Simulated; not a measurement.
**Run report: InGaAs₂, single-point calculation (part 1 of 2)**

InGaAs₂ (slab, 12 atoms in the cell), computed with DFT PBE, scalar-relativistic, plane waves, PAW, no spin polarisation.

The structure derives from a Materials Project entry. It belongs to a series of runs on one base structure; here: (1 0 0) slab cut from the bulk. Figures and captions count atoms from 1; the log counts them from 0 in places.

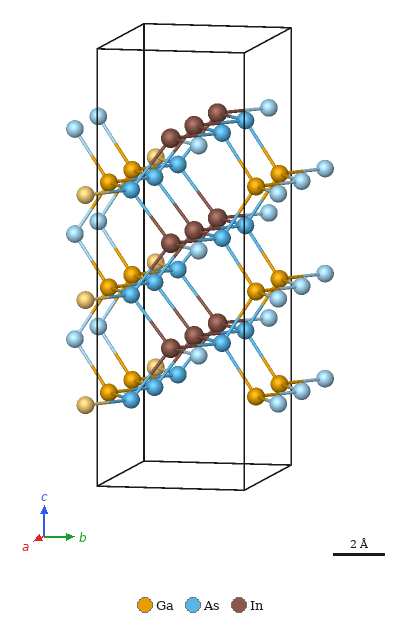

*The structure (ball-and-stick view of the 2 × 1 repeat of the cell, with the vacuum cut short, seen slightly off an axis; neighbours outside the cell are drawn fainter). An atom can appear more than once, as a periodic image.*

### Key numbers

- outcome: converged
- electrons treated: 168
- free energy: −57279.9443 eV
- vacuum level above the Fermi level, top face: 4.32 eV
- vacuum level above the Fermi level, bottom face: 4.63 eV
- Fermi energy: 1.403 eV
- gap on the k-point mesh: 0.25 eV
- work function (upper face): 4.32 eV
- largest force (length of the vector): 1.629 eV/Å
- hardware: 1 thread of Oxide Virtual Turin-like (Zen 5), 32 GiB of memory available, shared host
- wall time: 2.9 min
- peak memory: 1.4 GiB

### Notes

The program warns: the exchange-correlation potential is rough where the density is thin.

### Input file
```yaml
crystal:
  lattice:
    - [4.2090815489, 0.0, 0.0]
    - [0.0, 5.9997409577, 0.0]
    - [0.0, 0.0, 25.5227038723]
  atoms:
    - { symbol: Ga, position: [0.5, 0.0, 0.293856013] }
    - { symbol: As, position: [0.0, 0.2307285583, 0.293856013] }
    - { symbol: In, position: [0.0, 0.5, 0.3763136078] }
    - { symbol: As, position: [0.5, 0.7692714417, 0.3763136078] }
    - { symbol: Ga, position: [0.5, 0.0, 0.4587712026] }
    - { symbol: As, position: [0.0, 0.2307285583, 0.4587712026] }
    - { symbol: In, position: [0.0, 0.5, 0.5412287974] }
    - { symbol: As, position: [0.5, 0.7692714417, 0.5412287974] }
    - { symbol: Ga, position: [0.5, 0.0, 0.6236863922] }
    - { symbol: As, position: [0.0, 0.2307285583, 0.6236863922] }
    - { symbol: In, position: [0.0, 0.5, 0.706143987] }
    - { symbol: As, position: [0.5, 0.7692714417, 0.706143987] }
basis:
  ecutwfc: 420
kpoints:
  mp_grid: { grid: [8, 6, 1] }
hamiltonian:
  xc: pbe
scf:
  occupations: { method: gaussian, width: 0.1 }
output:
  forces: true
  stress: true
  eigenvalues: true
  write_density: true
  write_potential: true
  elf: true
  volumetric_format: npy
efield:
  axis: 3
  dipole_correction: true
  ramp_width: 0.04
```

Run as:
```bash
dft run input.yaml --threads 1 --pin off --max-ram 2560MiB --backend cpu --events-out ev --progress --plain --runs-dir out
```

### Log
```
Engine: dft, x86_64-unknown-linux-gnu
Pseudopotentials: kind: paw
Pseudopotential: Ga, paw, valence charge 13, recommended cutoff 420 eV (normal), Ga.paw
Pseudopotential: As, paw, valence charge 15, recommended cutoff 420 eV (normal), As.paw
Pseudopotential: In, paw, valence charge 13, recommended cutoff 420 eV (normal), In.paw
Functional definition: PBE
  parameter kappa = 0.804
  parameter beta = 0.06672455060314922
  exchange = pbe_x(kappa = kappa, mu = beta*pi^2/3)
  correlation = pbe_c(beta = beta)
Crystal: 12 atoms, lattice volume = 644.535 Å³
Basis set: ecut = 420 eV, 12515 PW (Γ), exchange–correlation on 60×90×360 points (8 copies of the dense FFT grid, shifted against one another)
Bands: 101, of which v1, the nominal top of the filled ones, is band 84 counted from 1 (83 counted from 0)
Symmetry: 2 space group operations
Space group: Pm (ITA 6), of the structure as read, at distance tolerance 8.6e-5 Å
k-points: 20 of 48 (time reversal used)
Non-local potential: Ga, projectors of the file, l = 0: 2, l = 1: 2, l = 2: 3, l = 3: 1
Non-local potential: As, projectors of the file, l = 0: 2, l = 1: 2, l = 2: 3, l = 3: 1
Non-local potential: In, projectors of the file, l = 0: 2, l = 1: 2, l = 2: 2, l = 3: 2
PAW form: soft (Blöchl's): semilocal exchange-correlation on the pseudo side does not see the compensation charge
PAW one-centre angular grid: Ga, 590 points (default); XC on 64 Gauss nodes
PAW one-centre angular grid: As, 590 points (default); XC on 64 Gauss nodes
PAW one-centre angular grid: In, 590 points (default); XC on 64 Gauss nodes
Initial density: superposition of atomic densities (neutral atoms: chi_scale 0, normalization atom), corrected by the library's trained network
Initial wavefunctions: pseudopotential atomic-orbital guess
Functional: x = pbe(κ = 0.804, μ = 0.2195149727645171), c = pbe(β = 0.06672455060314922)
SCF iter   1: F=—  HF=-57279.966123 eV  |F-HF|=—  |Δ(HF+E_count)|=         —  Δρ=2.12e-3  dr2=1.14e-1  ethr=1.77e-3  p=0.061 e·Å  D=1.72e-2 V/Å  ΔV_dip=-0.44 eV  dr2_dipole=2.81e-2  V_vac-E_F(+/−)=4.26/4.69 eV  ⟨swp⟩=6.3  Hψ=7714  notcnv=0  defer=37
efield: sawtooth ramp at fractional position 0.9800 (placed from the atoms, in the widest stretch of the axis that holds none; the zero of the levels goes with the place), width 0.0400; the density the first Hamiltonian is built on has a dipole p = 0.061 e·Å; the dipole correction subtracts the counter field D = 1.72e-2 V/Å, which shifts the + side's vacuum level by -0.44 eV against the − side's; the planar-averaged density in the ramp window peaks in size at 1.2e-5 e/Å³
preconditioner: auto → Resta (q_TF=auto, 2.181 Å⁻¹)  ε∞=2.3  [insulator: Δε(μ)=0.257 eV  Ē_g=13.568 eV  σ=0.100 eV  W_gap=0.93  n_scr=118 (ndim 8)  ℏωp=15.2 eV  f_vac=0.483  D(μ)=0.15/eV (n_scr^D=0)  ε∞_Penn≈2.3  vacuum switching on, ρ_ref=1.3e-2 e/Å³]
SCF iter   2: F=—  HF=-57280.005625 eV  |F-HF|=—  |Δ(HF+E_count)|=   3.95e-2  Δρ=2.36e-3  dr2=1.14e0  ethr=6.81e-5  p=-0.044 e·Å  D=-1.25e-2 V/Å  ΔV_dip=0.32 eV  dr2_dipole=9.23e-1  V_vac-E_F(+/−)=4.68/4.36 eV  ⟨swp⟩=2.4  Hψ=3319  notcnv=0  defer=159
preconditioner: auto → LDOS  [insulator: Δε(μ)=0.119 eV  Ē_g=13.569 eV  σ=0.100 eV  W_gap=0.56  n_scr=118 (ndim 8)  ℏωp=15.2 eV  f_vac=0.483  D(μ)=1.33/eV (n_scr^D=4)  ε∞_Penn≈2.3  β→1.0]
SCF iter   3: F=—  HF=-57279.964336 eV  |F-HF|=—  |Δ(HF+E_count)|=   4.13e-2  Δρ=1.73e-3  dr2=1.78e-1  ethr=6.81e-5  p=0.079 e·Å  D=2.21e-2 V/Å  ΔV_dip=-0.57 eV  dr2_dipole=1.19e-1  V_vac-E_F(+/−)=4.16/4.73 eV  ⟨swp⟩=2.0  Hψ=2628  notcnv=0  defer=159
SCF iter   4: F=—  HF=-57279.945445 eV  |F-HF|=—  |Δ(HF+E_count)|=   1.89e-2  Δρ=5.11e-4  dr2=1.31e-2  ethr=6.81e-5  p=0.051 e·Å  D=1.43e-2 V/Å  ΔV_dip=-0.36 eV  dr2_dipole=7.99e-3  V_vac-E_F(+/−)=4.29/4.66 eV  ⟨swp⟩=1.9  Hψ=2344  notcnv=0  defer=125
SCF iter   5: F=—  HF=-57279.944389 eV  |F-HF|=—  |Δ(HF+E_count)|=   1.06e-3  Δρ=1.30e-4  dr2=5.36e-4  ethr=7.78e-6  p=0.045 e·Å  D=1.26e-2 V/Å  ΔV_dip=-0.32 eV  dr2_dipole=3.70e-4  V_vac-E_F(+/−)=4.31/4.63 eV  ⟨swp⟩=1.9  Hψ=2058  notcnv=0  defer=123
SCF iter   6: F=—  HF=-57279.944359 eV  |F-HF|=—  |Δ(HF+E_count)|=   3.00e-5  Δρ=4.35e-5  dr2=3.99e-5  ethr=3.19e-7  p=0.043 e·Å  D=1.20e-2 V/Å  ΔV_dip=-0.31 eV  dr2_dipole=8.80e-6  V_vac-E_F(+/−)=4.32/4.63 eV  ⟨swp⟩=2.0  Hψ=2929  notcnv=0  defer=123
SCF iter   7: F=—  HF=-57279.944335 eV  |F-HF|=—  |Δ(HF+E_count)|=   2.39e-5  Δρ=1.76e-5  dr2=3.76e-6  ethr=2.38e-8  p=0.043 e·Å  D=1.20e-2 V/Å  ΔV_dip=-0.31 eV  dr2_dipole=4.72e-7  V_vac-E_F(+/−)=4.32/4.63 eV  ⟨swp⟩=2.0  Hψ=2955  notcnv=0  defer=120
SCF iter   8: F=—  HF=-57279.944336 eV  |F-HF|=—  |Δ(HF+E_count)|=   7.56e-7  Δρ=4.90e-6  dr2=2.60e-7  ethr=2.24e-9  p=0.043 e·Å  D=1.19e-2 V/Å  ΔV_dip=-0.30 eV  dr2_dipole=1.98e-10  V_vac-E_F(+/−)=4.32/4.63 eV  ⟨swp⟩=2.0  Hψ=2933  notcnv=0  defer=120
SCF iter   9: F=-57279.944336 eV  HF=-57279.944336 eV  |F-HF|=5.64e-9  |Δ(HF+E_count)|=   2.07e-7  Δρ=1.93e-6  dr2=5.61e-8  ethr=5.95e-11  p=0.043 e·Å  D=1.19e-2 V/Å  ΔV_dip=-0.30 eV  dr2_dipole=2.05e-8  V_vac-E_F(+/−)=4.32/4.63 eV  ⟨swp⟩=18.1  Hψ=16195  notcnv=0
SCF 1 converged in 9 iterations: F = -57279.944336 eV  dr2 = 5.61e-8
  greatest PAW one-centre occupation: 0.999 electrons in one spin orbital (limit 2), on the As atom at site 11 (counted from 0), in its partial waves of l = 2
```

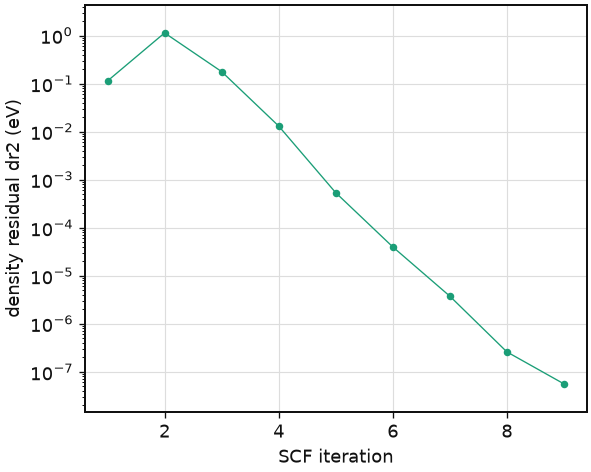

*Convergence of the self-consistent field: density residual dr2 against the SCF iteration.*

The residual comes down, with one marked jump up, by a factor of about 10, at step 2.

```
WARN: The output density's exchange-correlation potential varies sharply where the density is thin. Do not read a vacuum level from v_tot or v_xc, or from such a field of the output density. On a cell that repeats whose density bears no net charge and no dipole along the vacuum's axis use v_es (v_loc + v_h of the components); under efield.dipole_correction with no amplitude use v_es + v_field, which holds any external_charges[].barrier, or the levels of the report's work_function block, which leave it out; under a non-zero efield.amplitude the vacuum is tilted and has no level; on a cell that repeats and bears such a dipole with no correction it is tilted too, and efield.dipole_correction with no amplitude gives each side of its ramp a level where efield: is served; in a cell that repeats whose density bears a net charge (total_charge, or a fill off its count) it is curved and has none; of a slab under crystal.periodic whose density bears no net charge use v_es, which has a level on each side, short of where the two are joined; of another it falls or rises all the way out and has none; of a slab beside external_charges read slab_vacuum_level instead, which it has where they leave it neutral. The grid or the basis barely resolves most such structure, and the values can differ between equally converged runs; as a rule a tighter scf.convergence.dr2_threshold does not remove it. Where the density itself ripples (under the LDA too) a higher basis.ecutwfc lessens it. The files hold the spikes' plane waves up to the density's cutoff. Files: v_tot_of_output_density and the like, and their columns of v_z.tsv (output.write_potential); v_xc_of_output_density and the like, and their columns of v_comp_z.tsv (output.write_potential_components). Measured: with its Gaussian average of σ = 0.25 Å subtracted twice, the exchange-correlation potential is over 0.1 eV at 62 of the grid points where the equally averaged density (valence and model cores) is under 1e-3 e/Å³, and 0.255 eV at the most among them, at an averaged density of 1.7e-8 e/Å³. The input density's (outcome.potential() and, of a run that writes arrays, v_tot and v_xc) is over 0.1 eV, so measured, at 59 points of its own thin density, 0.154 eV at the most. See output.write_potential in the manual, Limitations
SCF converged after 9 iterations
Free energy (F): -57279.944336 eV
Harris-Foulkes:  -57279.944336 eV  (|F-HF|=5.64e-9)
Internal energy: -57279.943411 eV  (E = F + TS)
E sigma→0 (E₀):  -57279.943874 eV
Entropy (-TS):   -0.000925 eV (-0.077 meV/atom)
Fermi energy:    1.403254 eV
Dipole field:    D = 0.012055 V/Å  (p = 0.042939 e·Å, saw-weighted, corrected)
Work function:   Φ+ = 4.3210 eV   Φ− = 4.6287 eV
Levels:          The Fermi level and band energies are counted from a zero that moves with the ramp; work functions are not
--- Per-component energies (eV) ---
  E_band       = -2980.291771
  E_kinetic    = 1684.681722
  E_local      = -134322.097259  (includes V_loc(G=0)·N_el)
  E_nonlocal   = -1650.031004
  E_hartree    = 66497.201115
  E_xc         = -1322.534779
  E_vxc        = -938.856811  (∫ρ·V_xc dr)
  E_paw        = -29440.307803  (= ΣΔE_a)
  E_vpaw       = -748.390289  (= ΣTr[D̂ρ^β])
  E_aug_tail   = -0.000184  (compensation charges beyond the density's cutoff)
  E_efield     = 0.000259  (sawtooth field / dipole correction)
  E_vefield    = 0.000518  (∫n·V_field dr)
  E_ewald      = 41273.144522
  E_smearing   = -0.000925  (= −TS)
  E_closure    = -0.000000  (closes the sum)
  Σ components = -57279.944336   (vs F -57279.944336, Δ=0.00e0)
--- Forces (eV/Å), atoms counted from 1 ---
  atom   1  Ga     0.00000000     0.96923918     1.30932823
  atom   2  As    -0.00000000    -0.35729924    -1.37234357
  atom   3  In    -0.00000000    -0.09294108     0.18360560
  atom   4  As    -0.00000000    -0.49996630    -0.37039257
  atom   5  Ga     0.00000000     0.05541383     0.19615790
  atom   6  As    -0.00000000    -0.12146129     0.07427396
  atom   7  In     0.00000000     0.23803061    -0.08541820
  atom   8  As    -0.00000000    -0.03864897    -0.18522490
  atom   9  Ga    -0.00000000    -0.43740488    -0.09072832
  atom  10  As    -0.00000000    -0.50966059     0.44752283
  atom  11  In    -0.00000000     0.76649910    -0.90651568
  atom  12  As     0.00000000     0.02824826     0.79973319
  max |Σ_I F_I| component: 4.87e-5 eV/Å
--- Stress (GPa, compression-positive) ---
       -0.489840      -0.000000      -0.000000
       -0.000000      -0.409703       0.030630
       -0.000000       0.030630       0.227719
  P = ⅓ Tr σ = -0.2239 GPa (-2.239 kbar)
--- Band table (eV; the first three rows and the last of 20) ---
```
